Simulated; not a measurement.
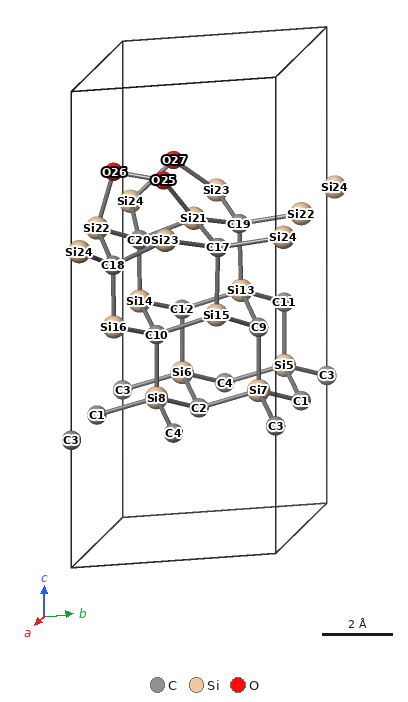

Figure 1. The structure as given in the input (ball-and-stick view of the cell of the calculation, with the vacuum cut short, seen slightly off an axis; atoms are numbered from 1 in the order of the input).

Si$_{4}$C$_{4}$O: single-point calculation (part 1 of 2)

The run: single-point calculation of Si$_{4}$C$_{4}$O (slab, 27 atoms in the cell). Method and program: DFT PBE+D3(BJ), scalar-relativistic, plane waves, PAW, no spin polarisation.

The structure derives from an entry of the Crystallography Open Database. It belongs to a series of runs on one base structure; here: the whole at its places in the relaxed adsorbed structure. Figures and captions count atoms from 1; the log counts them from 0 in places.

Output
```
Engine: dft, x86_64-unknown-linux-gnu
Pseudopotentials: kind: paw
Pseudopotential: C, paw, valence charge 4, recommended cutoff 420 eV (normal), C.paw
Pseudopotential: Si, paw, valence charge 4, recommended cutoff 420 eV (normal), Si.paw
Pseudopotential: O, paw, valence charge 6, recommended cutoff 420 eV (normal), O.paw
Functional definition: PBE
  parameter kappa = 0.804
  parameter beta = 0.06672455060314922
  exchange = pbe_x(kappa = kappa, mu = beta*pi^2/3)
  correlation = pbe_c(beta = beta)
Crystal: 27 atoms, lattice volume = 848.250 Å³
Basis set: ecut = 420 eV, 16533 PW (Γ), exchange–correlation on 90×90×360 points (8 copies of the dense FFT grid, shifted against one another)
Bands: 84, of which v1, the nominal top of the filled ones, is band 57 counted from 1 (56 counted from 0)
Symmetry: 1 space group operations
Space group: P1 (ITA 1), of the structure as read, at distance tolerance 9.5e-5 Å
k-points: 5 of 9 (time reversal used)
Non-local potential: C, projectors of the file, l = 0: 2, l = 1: 2, l = 2: 1
Non-local potential: Si, projectors of the file, l = 0: 2, l = 1: 2, l = 2: 2
Non-local potential: O, projectors of the file, l = 0: 2, l = 1: 2, l = 2: 1
PAW form: soft (Blöchl's): semilocal exchange-correlation on the pseudo side does not see the compensation charge
PAW one-centre angular grid: C, 110 points (default); XC on 64 Gauss nodes
PAW one-centre angular grid: Si, 110 points (default); XC on 64 Gauss nodes
PAW one-centre angular grid: O, 110 points (default); XC on 64 Gauss nodes
Initial density: superposition of atomic densities (neutral atoms: chi_scale 0, normalization atom), corrected by the library's trained network
Initial wavefunctions: pseudopotential atomic-orbital guess
Functional: x = pbe(κ = 0.804, μ = 0.2195149727645171), c = pbe(β = 0.06672455060314922)
SCF iter   1: F=—  HF=-12339.027056 eV  |F-HF|=—  |Δ(HF+E_count)|=         —  Δρ=7.46e-3  dr2=2.06e0  ethr=1.77e-3  p=0.401 e·Å  D=8.56e-2 V/Å  ΔV_dip=-2.22 eV  dr2_dipole=6.93e-1  V_vac-E_F(+/−)=5.12/7.34 eV  ⟨swp⟩=7.8  Hψ=2382  notcnv=0  defer=74
efield: sawtooth ramp at fractional position 0.9282 (placed from the atoms, in the widest stretch of the axis that holds none; the zero of the levels goes with the place), width 0.0400; the density the first Hamiltonian is built on has a dipole p = 0.401 e·Å; the dipole correction subtracts the counter field D = 8.56e-2 V/Å, which shifts the + side's vacuum level by -2.22 eV against the − side's; the planar-averaged density in the ramp window peaks in size at 5.2e-6 e/Å³
preconditioner: auto → LDOS  [metal: Δε(μ)=0.033 eV  Ē_g=11.219 eV  σ=0.050 eV  W_gap=0.34  n_scr=94 (ndim 8)  ℏωp=13.5 eV  f_vac=0.617  D(μ)=30.55/eV (n_scr^D=266)  β→1.0]
SCF iter   2: F=—  HF=-12338.900052 eV  |F-HF|=—  |Δ(HF+E_count)|=   1.27e-1  Δρ=4.09e-3  dr2=9.58e-1  ethr=1.77e-3  p=0.137 e·Å  D=2.92e-2 V/Å  ΔV_dip=-0.75 eV  dr2_dipole=1.78e-1  V_vac-E_F(+/−)=6.07/6.83 eV  ⟨swp⟩=2.0  Hψ=515  notcnv=0  defer=92
SCF iter   3: F=—  HF=-12338.857582 eV  |F-HF|=—  |Δ(HF+E_count)|=   4.25e-2  Δρ=3.43e-3  dr2=6.16e-1  ethr=8.40e-4  p=0.155 e·Å  D=3.32e-2 V/Å  ΔV_dip=-0.86 eV  dr2_dipole=1.88e-1  V_vac-E_F(+/−)=5.90/6.76 eV  ⟨swp⟩=2.0  Hψ=361  notcnv=0  defer=92
SCF iter   4: F=—  HF=-12338.828146 eV  |F-HF|=—  |Δ(HF+E_count)|=   2.94e-2  Δρ=2.87e-3  dr2=3.95e-1  ethr=5.41e-4  p=0.079 e·Å  D=1.68e-2 V/Å  ΔV_dip=-0.44 eV  dr2_dipole=8.33e-2  V_vac-E_F(+/−)=6.16/6.60 eV  ⟨swp⟩=2.0  Hψ=361  notcnv=0  defer=92
SCF iter   5: F=—  HF=-12338.796963 eV  |F-HF|=—  |Δ(HF+E_count)|=   3.12e-2  Δρ=2.73e-3  dr2=1.32e-1  ethr=3.46e-4  p=0.028 e·Å  D=6.05e-3 V/Å  ΔV_dip=-0.16 eV  dr2_dipole=1.21e-2  V_vac-E_F(+/−)=6.33/6.49 eV  ⟨swp⟩=2.2  Hψ=520  notcnv=0  defer=92
SCF iter   6: F=—  HF=-12338.788749 eV  |F-HF|=—  |Δ(HF+E_count)|=   8.21e-3  Δρ=1.86e-3  dr2=6.51e-2  ethr=1.16e-4  p=0.005 e·Å  D=9.79e-4 V/Å  ΔV_dip=-0.03 eV  dr2_dipole=4.23e-4  V_vac-E_F(+/−)=6.42/6.45 eV  ⟨swp⟩=2.0  Hψ=512  notcnv=0  defer=92
SCF iter   7: F=—  HF=-12338.786595 eV  |F-HF|=—  |Δ(HF+E_count)|=   2.15e-3  Δρ=1.13e-3  dr2=2.43e-2  ethr=5.71e-5  p=0.012 e·Å  D=2.49e-3 V/Å  ΔV_dip=-0.06 eV  dr2_dipole=3.31e-4  V_vac-E_F(+/−)=6.41/6.48 eV  ⟨swp⟩=1.2  Hψ=329  notcnv=0  defer=92
SCF iter   8: F=—  HF=-12338.784770 eV  |F-HF|=—  |Δ(HF+E_count)|=   1.82e-3  Δρ=7.65e-4  dr2=8.14e-3  ethr=2.13e-5  p=0.011 e·Å  D=2.38e-3 V/Å  ΔV_dip=-0.06 eV  dr2_dipole=3.74e-6  V_vac-E_F(+/−)=6.41/6.47 eV  ⟨swp⟩=2.2  Hψ=512  notcnv=0  defer=92
SCF iter   9: F=—  HF=-12338.784773 eV  |F-HF|=—  |Δ(HF+E_count)|=   2.35e-6  Δρ=5.58e-4  dr2=4.09e-3  ethr=7.14e-6  p=0.009 e·Å  D=1.85e-3 V/Å  ΔV_dip=-0.05 eV  dr2_dipole=2.58e-6  V_vac-E_F(+/−)=6.42/6.46 eV  ⟨swp⟩=1.8  Hψ=459  notcnv=0  defer=92
SCF iter  10: F=—  HF=-12338.784623 eV  |F-HF|=—  |Δ(HF+E_count)|=   1.50e-4  Δρ=3.56e-4  dr2=1.47e-3  ethr=3.58e-6  p=0.007 e·Å  D=1.51e-3 V/Å  ΔV_dip=-0.04 eV  dr2_dipole=1.07e-5  V_vac-E_F(+/−)=6.42/6.46 eV  ⟨swp⟩=2.2  Hψ=573  notcnv=0  defer=92
SCF iter  11: F=—  HF=-12338.784680 eV  |F-HF|=—  |Δ(HF+E_count)|=   5.71e-5  Δρ=1.99e-4  dr2=4.06e-4  ethr=1.29e-6  p=0.010 e·Å  D=2.08e-3 V/Å  ΔV_dip=-0.05 eV  dr2_dipole=1.04e-5  V_vac-E_F(+/−)=6.41/6.46 eV  ⟨swp⟩=2.4  Hψ=584  notcnv=0  defer=92
SCF iter  12: F=—  HF=-12338.784690 eV  |F-HF|=—  |Δ(HF+E_count)|=   1.03e-5  Δρ=1.07e-4  dr2=1.25e-4  ethr=3.56e-7  p=0.009 e·Å  D=1.95e-3 V/Å  ΔV_dip=-0.05 eV  dr2_dipole=2.28e-7  V_vac-E_F(+/−)=6.41/6.46 eV  ⟨swp⟩=2.2  Hψ=522  notcnv=0  defer=92
SCF iter  13: F=—  HF=-12338.784693 eV  |F-HF|=—  |Δ(HF+E_count)|=   2.32e-6  Δρ=6.50e-5  dr2=5.31e-5  ethr=1.10e-7  p=0.009 e·Å  D=1.88e-3 V/Å  ΔV_dip=-0.05 eV  dr2_dipole=1.36e-7  V_vac-E_F(+/−)=6.41/6.46 eV  ⟨swp⟩=2.8  Hψ=635  notcnv=0  defer=92
SCF iter  14: F=—  HF=-12338.785166 eV  |F-HF|=—  |Δ(HF+E_count)|=   4.73e-4  Δρ=3.88e-5  dr2=1.98e-5  ethr=4.66e-8  p=0.009 e·Å  D=1.85e-3 V/Å  ΔV_dip=-0.05 eV  dr2_dipole=4.08e-7  V_vac-E_F(+/−)=6.41/6.46 eV  ⟨swp⟩=2.2  Hψ=664  notcnv=0  defer=92
SCF iter  15: F=—  HF=-12338.785169 eV  |F-HF|=—  |Δ(HF+E_count)|=   3.19e-6  Δρ=1.46e-5  dr2=3.61e-6  ethr=1.74e-8  p=0.009 e·Å  D=1.82e-3 V/Å  ΔV_dip=-0.05 eV  dr2_dipole=2.41e-7  V_vac-E_F(+/−)=6.41/6.46 eV  ⟨swp⟩=2.8  Hψ=558  notcnv=0  defer=92
SCF iter  16: F=—  HF=-12338.785170 eV  |F-HF|=—  |Δ(HF+E_count)|=   1.02e-6  Δρ=7.57e-6  dr2=1.20e-6  ethr=3.16e-9  p=0.009 e·Å  D=1.86e-3 V/Å  ΔV_dip=-0.05 eV  dr2_dipole=1.10e-7  V_vac-E_F(+/−)=6.41/6.46 eV  ⟨swp⟩=2.8  Hψ=609  notcnv=0  defer=92
SCF iter  17: F=—  HF=-12338.785170 eV  |F-HF|=—  |Δ(HF+E_count)|=   1.37e-7  Δρ=5.09e-6  dr2=4.60e-7  ethr=1.05e-9  p=0.009 e·Å  D=1.89e-3 V/Å  ΔV_dip=-0.05 eV  dr2_dipole=4.24e-8  V_vac-E_F(+/−)=6.41/6.46 eV  ⟨swp⟩=1.2  Hψ=384  notcnv=0  defer=92
SCF iter  18: F=—  HF=-12338.785170 eV  |F-HF|=—  |Δ(HF+E_count)|=   3.93e-7  Δρ=3.68e-6  dr2=1.94e-7  ethr=4.03e-10  p=0.009 e·Å  D=1.89e-3 V/Å  ΔV_dip=-0.05 eV  dr2_dipole=9.80e-9  V_vac-E_F(+/−)=6.41/6.46 eV  ⟨swp⟩=1.8  Hψ=494  notcnv=0  defer=92
SCF iter  19: F=-12338.785171 eV  HF=-12338.785170 eV  |F-HF|=1.93e-7  |Δ(HF+E_count)|=   4.04e-8  Δρ=2.41e-6  dr2=8.57e-8  ethr=8.77e-11  p=0.009 e·Å  D=1.90e-3 V/Å  ΔV_dip=-0.05 eV  dr2_dipole=2.67e-9  V_vac-E_F(+/−)=6.41/6.46 eV  ⟨swp⟩=24.2  Hψ=3102  notcnv=0
SCF 1 converged in 19 iterations: F = -12338.785171 eV  dr2 = 8.57e-8
  greatest PAW one-centre occupation: 0.874 electrons in one spin orbital (limit 2), on the O atom at site 25 (counted from 0), in its partial waves of l = 0
```

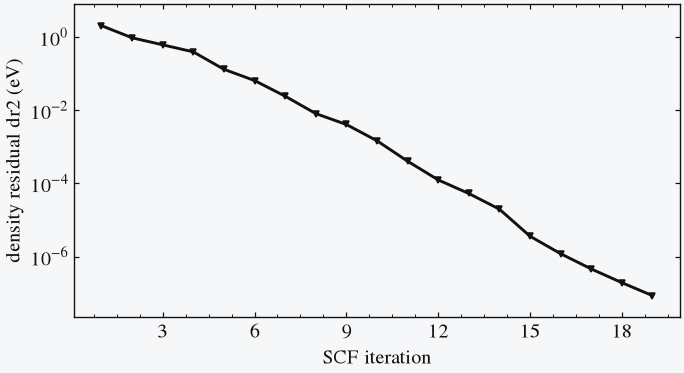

Figure 2. Convergence of the self-consistent field: density residual dr2 against the SCF iteration. The residual falls at every step.

```
SCF converged after 19 iterations
Free energy (F): -12338.785171 eV
Harris-Foulkes:  -12338.785170 eV  (|F-HF|=1.93e-7)
Internal energy: -12338.731438 eV  (E = F + TS)
E sigma→0 (E₀):  -12338.758304 eV
Entropy (-TS):   -0.053733 eV (-1.990 meV/atom)
Fermi energy:    -1.304088 eV
Dipole field:    D = 0.001929 V/Å  (p = 0.009042 e·Å, saw-weighted, corrected)
Work function:   Φ+ = 6.4116 eV   Φ− = 6.4616 eV
Levels:          The Fermi level and band energies are counted from a zero that moves with the ramp; work functions are not
--- Per-component energies (eV) ---
  E_band       = -889.635662
  E_kinetic    = 2124.251305
  E_local      = -71580.661046  (includes V_loc(G=0)·N_el)
  E_nonlocal   = 766.389829
  E_hartree    = 34794.488037
  E_xc         = -1473.887339
  E_vxc        = -1576.494772  (∫ρ·V_xc dr)
  E_paw        = -7814.526849  (= ΣΔE_a)
  E_vpaw       = -212.136399  (= ΣTr[D̂ρ^β])
  E_aug_tail   = 0.007279  (compensation charges beyond the density's cutoff)
  E_efield     = 0.000009  (sawtooth field / dipole correction)
  E_vefield    = 0.024720  (∫n·V_field dr)
  E_ewald      = 30851.089608
  E_disp       = -5.882271  (pairwise vdW)
  E_smearing   = -0.053733  (= −TS)
  E_closure    = -0.000000  (closes the sum)
  Σ components = -12338.785171   (vs F -12338.785171, Δ=0.00e0)
--- Forces (eV/Å), atoms counted from 1 ---
  atom   1  C      0.02080101    -0.01164012     2.20379503
  atom   2  C     -0.03642217    -0.00700165     2.04526491
  atom   3  C      0.03417703     0.00093967     2.19505614
  atom   4  C      0.00473037     0.00143436     2.04202263
  atom   5  Si     0.02005763    -0.07638028    -2.60477127
  atom   6  Si    -0.01349765     0.05801712    -2.62319982
  atom   7  Si     0.02081475    -0.08445460    -2.67338583
  atom   8  Si    -0.00160700     0.09374124    -2.75785640
  atom   9  C      0.21752498    -0.71343291     0.75111639
  atom  10  C     -0.29917822     0.84227882     0.25057539
  atom  11  C      0.23523147    -0.46164516     0.91084713
  atom  12  C     -0.20211150     0.35805201     0.24722249
  atom  13  Si    -0.00071789    -0.00105093     0.00484590
  atom  14  Si     0.00091851    -0.00003417     0.00114670
  atom  15  Si     0.00154592     0.00057363     0.00446860
  atom  16  Si    -0.00011954    -0.00102120    -0.00126371
  atom  17  C     -0.00350166    -0.00576808    -0.00480365
  atom  18  C     -0.00258551     0.00009662     0.00610873
  atom  19  C     -0.00572440     0.00176178    -0.00664294
  atom  20  C     -0.00051076    -0.00141256     0.00058158
  atom  21  Si     0.00442677     0.00226179     0.00601503
  atom  22  Si    -0.00142283    -0.00309153     0.00322993
  atom  23  Si     0.00798256     0.00427767     0.00167088
  atom  24  Si     0.00180839     0.00417243     0.00615220
  atom  25  O     -0.00236906    -0.00146673    -0.00394034
  atom  26  O      0.00045574     0.00081560     0.00035073
  atom  27  O     -0.00070412    -0.00000791    -0.00467360
  max |Σ_I F_I| component: 6.72e-5 eV/Å
--- Band table (eV; the first three rows and the last of 5) ---
```

The PBE+D3(BJ) single point behind this (27 atoms in its input) needed 22 s on 2 threads of Intel Xeon Platinum 8488C (Sapphire Rapids), with a peak memory of 1.3 GiB. The command was `dft run input.yaml --threads 2 --pin off --max-ram 6144MiB --backend cpu --events-out ev --progress --plain --runs-dir out`. The host was shared with other jobs. The program was a development build.
